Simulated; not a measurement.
**Ge: single-point calculation**

- system: Ge (I4₁/amd, 2 atoms in the cell)
- method: DFT r2SCAN, scalar-relativistic, plane waves, PAW, no spin polarisation

The structure derives from a Materials Project entry. It belongs to a series of runs on one base structure; here: strain -0.030 along x and y, +0.015 along z, atoms carried along.

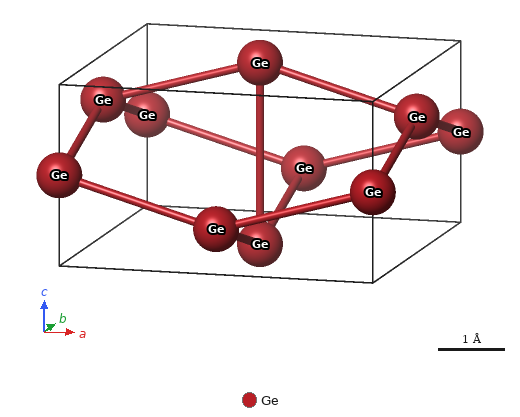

The structure as given in the input (ball-and-stick view of the cell 2 times as large as that of the calculation, set on its symmetry axes, seen slightly off an axis). An atom can appear more than once, as a periodic image. Near neighbours in the periodic cell (some may lie outside the picture): Ge has 6 Ge at 2.60 to 2.84 Å.

**Key numbers**

- outcome: converged
- space group (tolerance 0.01 Å): I4₁/amd (141)
- electrons treated: 28
- free energy: −8605.0586 eV
- Fermi energy: 11.809 eV
- gap on the k-point mesh: none (metallic)
- pressure: 4.89 GPa
- largest force (length of the vector): under 0.001 eV/Å
- hardware: 1 thread of Arm Neoverse V1, 24 GiB of memory available, shared host
- wall time: 63 s
- peak memory: 0.75 GiB

**The input**
```yaml
crystal:
  lattice:
    - [-2.4972550274, 2.4972550274, 1.4183738328]
    - [2.4972550274, -2.4972550274, 1.4183738328]
    - [2.4972550274, 2.4972550274, -1.4183738328]
  atoms:
    - { symbol: Ge, position: [0.25, 0.75, 0.5] }
    - { symbol: Ge, position: [0.5, 0.5, 0.0] }
basis:
  ecutwfc: 500
kpoints:
  mp_grid: { grid: [20, 20, 20] }
hamiltonian:
  xc: r2scan
scf:
  occupations: { method: gaussian, width: 0.15 }
output:
  forces: true
  stress: true
  eigenvalues: true
  write_density: true
  write_potential: true
  elf: true
  volumetric_format: npy
```

Command:
```bash
dft run input.yaml --threads 1 --pin off --max-ram 2560MiB --backend cpu --events-out ev --progress --plain --runs-dir out
```

**Output**
```
Engine: dft, aarch64-unknown-linux-gnu
Pseudopotentials: kind: paw
Pseudopotential: Ge, paw, valence charge 14, recommended cutoff 500 eV (meta_gga), Ge.paw
Functional definition: r2SCAN
  parameter k0 = 0.174
  parameter k1 = 0.065
  parameter a1 = 4.9479
  exchange = r2scan_x(k0 = k0, k1 = k1, a1 = a1)
  correlation = r2scan_c
Crystal: 2 atoms, lattice volume = 35.382 Å³
Basis set: ecut = 500 eV, 893 PW (Γ), exchange–correlation on 120×120×120 points (64 copies of the dense FFT grid, shifted against one another)
Bands: 18, of which v1, the nominal top of the filled ones, is band 14 counted from 1 (13 counted from 0)
Symmetry: 16 space group operations
Space group: I41/amd (ITA 141), of the structure as read, at distance tolerance 3.3e-5 Å
k-points: 641 of 8000
Non-local potential: Ge, projectors of the file, l = 0: 2, l = 1: 2, l = 2: 3, l = 3: 1
PAW form: soft (Blöchl's): semilocal exchange-correlation on the pseudo side does not see the compensation charge
PAW frozen core: Ge, regenerated for the run's functional (the file was generated under x = pbe(κ = 0.804, μ = 0.2195149727645171), c = pbe(β = 0.06672455060314922))
PAW one-centre angular grid: Ge, 590 points (default); XC on 160 Gauss nodes
Initial density: superposition of atomic densities (neutral atoms: chi_scale 0, normalization atom), corrected by the library's trained network
Initial wavefunctions: pseudopotential atomic-orbital guess
Functional: x = r2scan, c = r2scan; τ floored in thin density (d = 2e-4 eV/Å³)
SCF iter   1: F=—  HF=-8605.024303 eV  |F-HF|=—  |Δ(HF+E_count)|=         —  Δρ=7.09e-3  dr2=5.57e-3  dr2_τ=2.55e-3  ethr=1.77e-3  ⟨swp⟩=5.1  Hψ=47732  notcnv=0
preconditioner: auto → Kerker (q_TF=auto, 2.624 Å⁻¹)  [metal: Δε(μ)=0.011 eV  Ē_g=24.766 eV  σ=0.150 eV  W_gap=0.04  n_scr=16 (ndim 8)  ℏωp=33.0 eV  f_vac=0.000  D(μ)=0.67/eV (n_scr^D=4)]
SCF iter   2: F=—  HF=-8605.057465 eV  |F-HF|=—  |Δ(HF+E_count)|=   3.32e-2  Δρ=2.77e-3  dr2=1.21e-3  dr2_τ=2.24e-5  ethr=1.99e-5  ⟨swp⟩=2.0  Hψ=28072  notcnv=0  defer=89
SCF iter   3: F=—  HF=-8605.058172 eV  |F-HF|=—  |Δ(HF+E_count)|=   7.07e-4  Δρ=1.79e-3  dr2=6.15e-4  dr2_τ=7.00e-6  ethr=4.33e-6  ⟨swp⟩=1.0  Hψ=11441  notcnv=0  defer=89
SCF iter   4: F=—  HF=-8605.058572 eV  |F-HF|=—  |Δ(HF+E_count)|=   4.00e-4  Δρ=3.60e-4  dr2=4.73e-5  dr2_τ=4.34e-7  ethr=2.20e-6  ⟨swp⟩=2.0  Hψ=14017  notcnv=0  defer=89
SCF iter   5: F=—  HF=-8605.058599 eV  |F-HF|=—  |Δ(HF+E_count)|=   2.72e-5  Δρ=7.32e-5  dr2=2.20e-6  dr2_τ=9.76e-9  ethr=1.69e-7  ⟨swp⟩=2.0  Hψ=14015  notcnv=0  defer=89
SCF iter   6: F=-8605.058600 eV  HF=-8605.058600 eV  |F-HF|=2.15e-9  |Δ(HF+E_count)|=   1.06e-6  Δρ=8.07e-6  dr2=1.74e-8  dr2_τ=1.76e-10  ethr=3.57e-10  ⟨swp⟩=6.3  Hψ=66437  notcnv=0
SCF 1 converged in 6 iterations: F = -8605.058600 eV  dr2 = 1.74e-8
  greatest PAW one-centre occupation: 0.998 electrons in one spin orbital (limit 2), on the Ge atom at site 1 (counted from 0), in its partial waves of l = 2
SCF converged after 6 iterations
Free energy (F): -8605.058600 eV
Harris-Foulkes:  -8605.058600 eV  (|F-HF|=2.15e-9)
Internal energy: -8605.051182 eV  (E = F + TS)
E sigma→0 (E₀):  -8605.054891 eV
Entropy (-TS):   -0.007418 eV (-3.709 meV/atom)
Fermi energy:    11.808892 eV
--- Per-component energies (eV) ---
  E_band       = -222.010346
  E_kinetic    = 222.807032
  E_local      = -4219.995359  (includes V_loc(G=0)·N_el)
  E_nonlocal   = 836.732055
  E_hartree    = 1856.062269
  E_xc         = -139.087590
  E_vxc        = -137.240311  (∫ρ·V_xc dr)
  E_paw        = -4064.517992  (= ΣΔE_a)
  E_vpaw       = -644.214171  (= ΣTr[D̂ρ^β])
  E_aug_tail   = 0.000026  (compensation charges beyond the density's cutoff)
  E_vtau       = 7.781501  (kinetic-family band-sum trace: ∫τ·v_τ [+ j·A + Jᵃ·Aᵃ] dr)
  E_ewald      = -3094.880091
  E_core_change = -2.171532  (= ΣΔE_core)
  E_smearing   = -0.007418  (= −TS)
  E_closure    = 0.000000  (closes the sum)
  Σ components = -8605.058600   (vs F -8605.058600, Δ=0.00e0)
--- Forces (eV/Å), atoms counted from 1 ---
  atom   1  Ge     0.00000000     0.00000000     0.00000000
  atom   2  Ge    -0.00000000     0.00000000    -0.00000000
  max |Σ_I F_I| component: 2.43e-17 eV/Å
--- Stress (GPa, compression-positive) ---
        5.603021       0.000000       0.000000
        0.000000       5.603021      -0.000000
        0.000000      -0.000000       3.472286
  P = ⅓ Tr σ = 4.8928 GPa (48.928 kbar)
--- Band table (eV; the first three rows and the last of 641) ---
  k-point 0: bands = ["-13.6946", "-13.6057", "-13.5985", "-13.5691", "-13.4719", "-13.4719", "-13.4618", "-13.4618", "-13.3637", "-13.2860", "-2.5526", "8.4723", "9.3481", "9.3481", "15.6394", "19.9189", "20.1135", "20.5222"]
  k-point 1: bands = ["-13.6930", "-13.6063", "-13.5969", "-13.5706", "-13.4727", "-13.4704", "-13.4610", "-13.4610", "-13.3648", "-13.2877", "-2.5215", "7.9118", "9.3820", "9.8353", "15.7991", "19.5475", "20.0796", "20.3759"]
  k-point 2: bands = ["-13.6884", "-13.6083", "-13.5922", "-13.5748", "-13.4752", "-13.4664", "-13.4588", "-13.4586", "-13.3680", "-13.2929", "-2.4280", "7.0308", "9.4836", "10.5030", "16.2714", "18.8492", "19.9725", "19.9853"]
  k-point 640: bands = ["-13.6209", "-13.6209", "-13.4811", "-13.4811", "-13.4683", "-13.4683", "-13.4590", "-13.4590", "-13.4566", "-13.4566", "2.6349", "2.6349", "5.3655", "5.3655", "17.4698", "17.4698", "24.6792", "24.6792"]
```

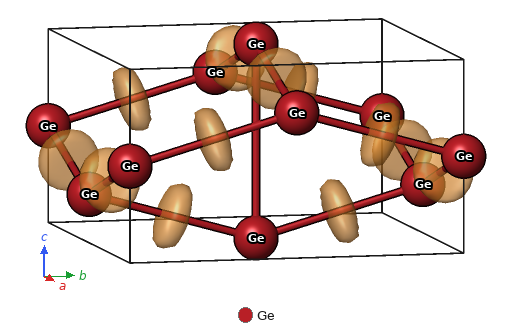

Isosurface of the ELF at 0.6 (orange), seen slightly off an axis. Only the valence region is drawn (cores and ρ < 0.01 e/Å³ removed). Sticks mark near contacts. The outline is the cell set on symmetry axes. The ELF exceeds this value in eight regions between bonded Ge–Ge atoms (shared pairs), counted in one cell of 4 atoms. Profiles from the grid: Ge–Ge (2.60 Å): the ELF peaks at about 0.70 between the atoms. Ge–Ge (2.84 Å): the ELF is about 0.50 at the midpoint, as expected for nearly free electrons, as in a simple metal. The plotted fields are those of the smooth pseudo-waves, so they aren't physical inside the PAW spheres.

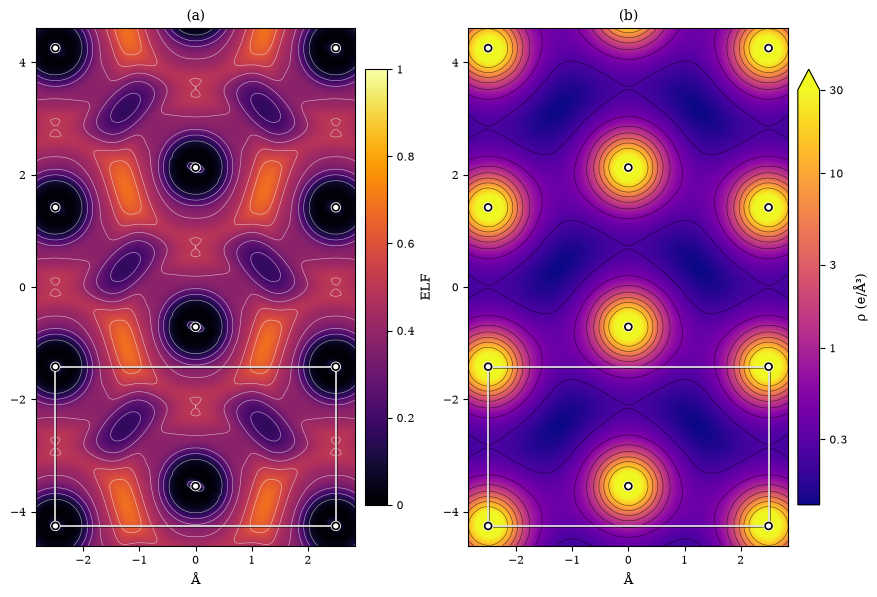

(a) electron localisation function; (b) valence electron density on the (010) plane of the conventional cell. Circles mark the nuclei in the plane (Ge). The section cuts through Ge sites. Ge–Ge (2.60 Å): ρ at the midpoint is about 0.39 e/Å³; the ELF peaks at about 0.70 between the atoms. Ge–Ge (2.84 Å): ρ is about 0.25 e/Å³ halfway; the ELF is about 0.50 at the midpoint, which marks nearly free electrons, as in a simple metal. Away from the nuclei the density in this plane falls to 0.13 e/Å³ at its lowest.

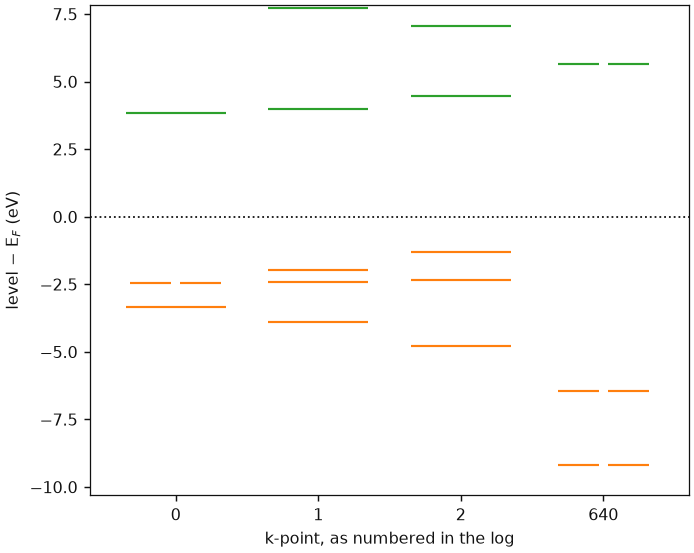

Kohn–Sham levels near the Fermi level (dotted) at the few k-points that the log prints; levels within 0.02 eV of each other stand side by side. The system is metallic on the full mesh.
